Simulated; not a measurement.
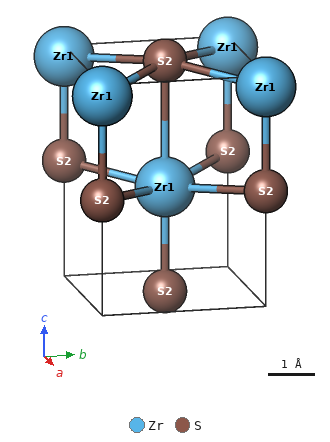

The structure as given in the input (ball-and-stick view of the cell 2 times as large as that of the calculation, set on its symmetry axes, seen slightly off an axis; atoms are numbered from 1 in the order of the input). An atom can appear more than once, as a periodic image. Near neighbours in the periodic cell (some may lie outside the picture): Zr has 6 S at 2.38 to 2.87 Å; S has 6 Zr at 2.38 to 2.87 Å.

**ZrS: one change and its effect**

System: ZrS (2 atoms in the cell).
Method of the first run: DFT PBEsol, scalar-relativistic, plane waves, PAW, no spin polarisation.

The structure derives from an entry of the Crystallography Open Database. Text and figures count atoms from 1; the logs count them from 0 in places.

### Input, the first run
```yaml
crystal:
  lattice:
    - [0.0, 2.625, 2.625]
    - [2.625, 0.0, 2.625]
    - [2.625, 2.625, 0.0]
  atoms:
    - { symbol: Zr, position: [0.0476190476, -0.0476190476, -0.0476190476] }
    - { symbol: S, position: [0.5, 0.5, 0.5] }
basis:
  ecutwfc: 420
kpoints:
  mp_grid: { grid: [16, 16, 16] }
hamiltonian:
  xc: pbesol
scf:
  occupations: { method: gaussian, width: 0.15 }
output:
  forces: true
  stress: true
  eigenvalues: true
```

Launched with:
```bash
dft run input.yaml --threads 1 --pin off --max-ram 2560MiB --backend cpu --events-out ev --progress --plain --runs-dir out
```

Hardware: 1 thread of Intel Xeon @ 2.50GHz (Skylake/Cascade Lake), 189 GiB of memory available, shared host.

### Output, shortened to warnings, some set-up lines, iterations and results (the first run)
```
Basis set: ecut = 420 eV, 725 PW (Γ), exchange–correlation on 50×50×50 points (8 copies of the dense FFT grid, shifted against one another)
Symmetry: 8 space group operations
k-points: 349 of 4096 (time reversal used)
Initial density: superposition of atomic densities (neutral atoms: chi_scale 0, normalization atom), corrected by the library's trained network
[...]
SCF iter   1: F=—  HF=-5016.407308 eV  |F-HF|=—  |Δ(HF+E_count)|=         —  Δρ=4.03e-3  dr2=6.65e-3  ethr=1.77e-3  ⟨swp⟩=5.5  Hψ=57136  notcnv=0
SCF iter   2: F=—  HF=-5016.404224 eV  |F-HF|=—  |Δ(HF+E_count)|=   3.08e-3  Δρ=2.51e-3  dr2=2.58e-3  ethr=3.70e-5  ⟨swp⟩=1.5  Hψ=9128  notcnv=0
SCF iter   3: F=—  HF=-5016.403543 eV  |F-HF|=—  |Δ(HF+E_count)|=   6.82e-4  Δρ=5.15e-4  dr2=6.51e-5  ethr=1.43e-5  ⟨swp⟩=2.5  Hψ=7382  notcnv=0
SCF iter   4: F=—  HF=-5016.403553 eV  |F-HF|=—  |Δ(HF+E_count)|=   1.02e-5  Δρ=2.27e-4  dr2=1.31e-5  ethr=3.62e-7  ⟨swp⟩=1.4  Hψ=6168  notcnv=0
SCF iter   5: F=—  HF=-5016.403552 eV  |F-HF|=—  |Δ(HF+E_count)|=   1.16e-6  Δρ=3.59e-5  dr2=5.19e-7  ethr=7.27e-8  ⟨swp⟩=2.7  Hψ=8291  notcnv=0
SCF iter   6: F=-5016.403552 eV  HF=-5016.403552 eV  |F-HF|=8.73e-9  |Δ(HF+E_count)|=   6.29e-8  Δρ=7.40e-6  dr2=2.16e-8  ethr=5.56e-10  ⟨swp⟩=7.2  Hψ=25634  notcnv=0
SCF 1 converged in 6 iterations: F = -5016.403552 eV  dr2 = 2.16e-8
SCF converged after 6 iterations
Free energy (F): -5016.403552 eV
Harris-Foulkes:  -5016.403552 eV  (|F-HF|=8.73e-9)
Internal energy: -5016.389125 eV  (E = F + TS)
E sigma→0 (E₀):  -5016.396338 eV
Entropy (-TS):   -0.014427 eV (-7.213 meV/atom)
Fermi energy:    14.383011 eV
--- Per-component energies (eV) ---
  E_band       = -73.964693
  E_kinetic    = 444.916585
  E_local      = -708.463947  (includes V_loc(G=0)·N_el)
  E_nonlocal   = 109.698282
  E_hartree    = 223.697551
  E_xc         = -258.902959
  E_vxc        = -280.887333  (∫ρ·V_xc dr)
  E_paw        = -3484.443246  (= ΣΔE_a)
  E_vpaw       = -86.625729  (= ΣTr[D̂ρ^β])
  E_aug_tail   = 0.000026  (compensation charges beyond the density's cutoff)
  E_ewald      = -1343.119088
  E_core_change = 0.227670  (= ΣΔE_core)
  E_smearing   = -0.014427  (= −TS)
  E_closure    = -0.000000  (closes the sum)
  Σ components = -5016.403552   (vs F -5016.403552, Δ=0.00e0)
--- Forces (eV/Å), atoms counted from 1 ---
  atom   1  Zr     1.68912300     0.00000000     0.00000000
  atom   2  S     -1.68917613     0.00000000    -0.00000000
  max |Σ_I F_I| component: 5.31e-5 eV/Å
--- Stress (GPa, compression-positive) ---
        6.673495       0.000000       0.000000
        0.000000      -7.262397      -0.000000
        0.000000      -0.000000      -7.262397
  P = ⅓ Tr σ = -2.6171 GPa (-26.171 kbar)
```

The second run used a changed input.

### The two runs side by side

| quantity | the first run | the second run |
| --- | --- | --- |
| outcome | converged | converged |
| free energy per atom (eV) | −2508.2018 | −2508.0433 |
| energy per atom, smearing taken to zero (eV) | −2508.1982 | −2508.0398 |
| gap on the mesh (eV) | 0.00 | 0.00 |
| pressure (GPa) | −2.62 | 2.65 |
| largest force (eV/Å) | 1.689 | 3.582 |
| SCF iterations | 6 | 6 |
| irreducible k-points | 349 | 349 |
| plane waves at Γ | 725 | 725 |
| wall time (shared host) | 43 s | 33 s |

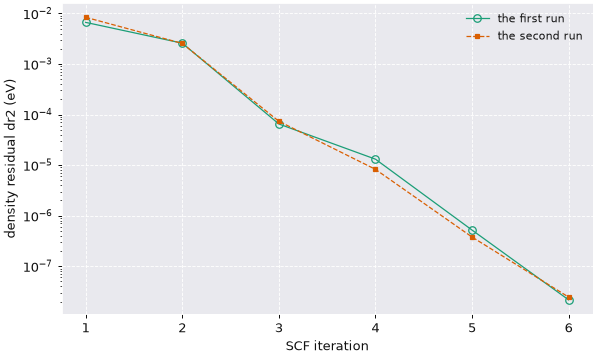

Convergence of the two runs: density residual dr2 against the SCF iteration. The first run takes 6 iterations in all, and the second run takes 6.

Which change of the input explains these differences?

The change (lines with − go, lines with + come):
```diff
-    - { symbol: Zr, position: [0.0476190476, -0.0476190476, -0.0476190476] }
+    - { symbol: Zr, position: [-0.0714285714, 0.0714285714, 0.0714285714] }
```

With the same functional and potentials, the second run lies 158.5 meV per atom higher. The pressure goes from −2.62 to 2.65 GPa. The largest force goes from 1.689 to 3.582 eV/Å. The number of SCF iterations is the same.

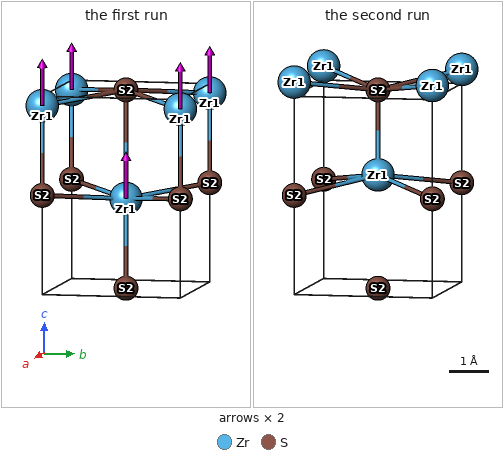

The two input geometries at one scale (ball-and-stick view of the cell 2 times as large as that of the calculation, set on its symmetry axes, seen slightly off an axis). The pink arrows on the first give the shifts of the atoms relative to the cell, magnified 2 times. Zr1 moves most: 0.62 Å. S stays in place. The cell doesn't change. Among the contacts that change: Zr1–S2 2.375 → 3.000 Å.

### Output, shortened to warnings, some set-up lines, iterations and results (the second run)
```
Basis set: ecut = 420 eV, 725 PW (Γ), exchange–correlation on 50×50×50 points (8 copies of the dense FFT grid, shifted against one another)
Symmetry: 8 space group operations
k-points: 349 of 4096 (time reversal used)
Initial density: superposition of atomic densities (neutral atoms: chi_scale 0, normalization atom), corrected by the library's trained network
[...]
SCF iter   1: F=—  HF=-5016.091196 eV  |F-HF|=—  |Δ(HF+E_count)|=         —  Δρ=4.71e-3  dr2=8.38e-3  ethr=1.77e-3  ⟨swp⟩=5.0  Hψ=25842  notcnv=0
SCF iter   2: F=—  HF=-5016.087140 eV  |F-HF|=—  |Δ(HF+E_count)|=   4.06e-3  Δρ=2.58e-3  dr2=2.55e-3  ethr=4.65e-5  ⟨swp⟩=1.6  Hψ=8036  notcnv=0
SCF iter   3: F=—  HF=-5016.086542 eV  |F-HF|=—  |Δ(HF+E_count)|=   5.98e-4  Δρ=4.54e-4  dr2=7.36e-5  ethr=1.42e-5  ⟨swp⟩=2.3  Hψ=6646  notcnv=0
SCF iter   4: F=—  HF=-5016.086544 eV  |F-HF|=—  |Δ(HF+E_count)|=   2.22e-6  Δρ=1.50e-4  dr2=8.24e-6  ethr=4.09e-7  ⟨swp⟩=2.8  Hψ=7388  notcnv=0
SCF iter   5: F=—  HF=-5016.086544 eV  |F-HF|=—  |Δ(HF+E_count)|=   3.72e-7  Δρ=3.41e-5  dr2=3.78e-7  ethr=4.58e-8  ⟨swp⟩=2.0  Hψ=6455  notcnv=0
SCF iter   6: F=-5016.086544 eV  HF=-5016.086544 eV  |F-HF|=9.59e-9  |Δ(HF+E_count)|=   4.31e-8  Δρ=8.61e-6  dr2=2.45e-8  ethr=5.56e-10  ⟨swp⟩=4.6  Hψ=18212  notcnv=0
SCF 1 converged in 6 iterations: F = -5016.086544 eV  dr2 = 2.45e-8
SCF converged after 6 iterations
Free energy (F): -5016.086544 eV
Harris-Foulkes:  -5016.086544 eV  (|F-HF|=9.59e-9)
Internal energy: -5016.072600 eV  (E = F + TS)
E sigma→0 (E₀):  -5016.079572 eV
Entropy (-TS):   -0.013944 eV (-6.972 meV/atom)
Fermi energy:    14.286317 eV
--- Per-component energies (eV) ---
  E_band       = -74.027728
  E_kinetic    = 446.610455
  E_local      = -719.559516  (includes V_loc(G=0)·N_el)
  E_nonlocal   = 109.972487
  E_hartree    = 228.594625
  E_xc         = -259.337755
  E_vxc        = -281.445793  (∫ρ·V_xc dr)
  E_paw        = -3484.594825  (= ΣΔE_a)
  E_vpaw       = -86.794214  (= ΣTr[D̂ρ^β])
  E_aug_tail   = 0.000026  (compensation charges beyond the density's cutoff)
  E_ewald      = -1337.985767
  E_core_change = 0.227670  (= ΣΔE_core)
  E_smearing   = -0.013944  (= −TS)
  E_closure    = 0.000000  (closes the sum)
  Σ components = -5016.086544   (vs F -5016.086544, Δ=0.00e0)
--- Forces (eV/Å), atoms counted from 1 ---
  atom   1  Zr    -3.58210956    -0.00000000     0.00000000
  atom   2  S      3.58215890    -0.00000000     0.00000000
  max |Σ_I F_I| component: 4.93e-5 eV/Å
--- Stress (GPa, compression-positive) ---
       23.986760       0.000000       0.000000
        0.000000      -8.019951      -0.000000
        0.000000      -0.000000      -8.019951
  P = ⅓ Tr σ = 2.6490 GPa (26.490 kbar)
```
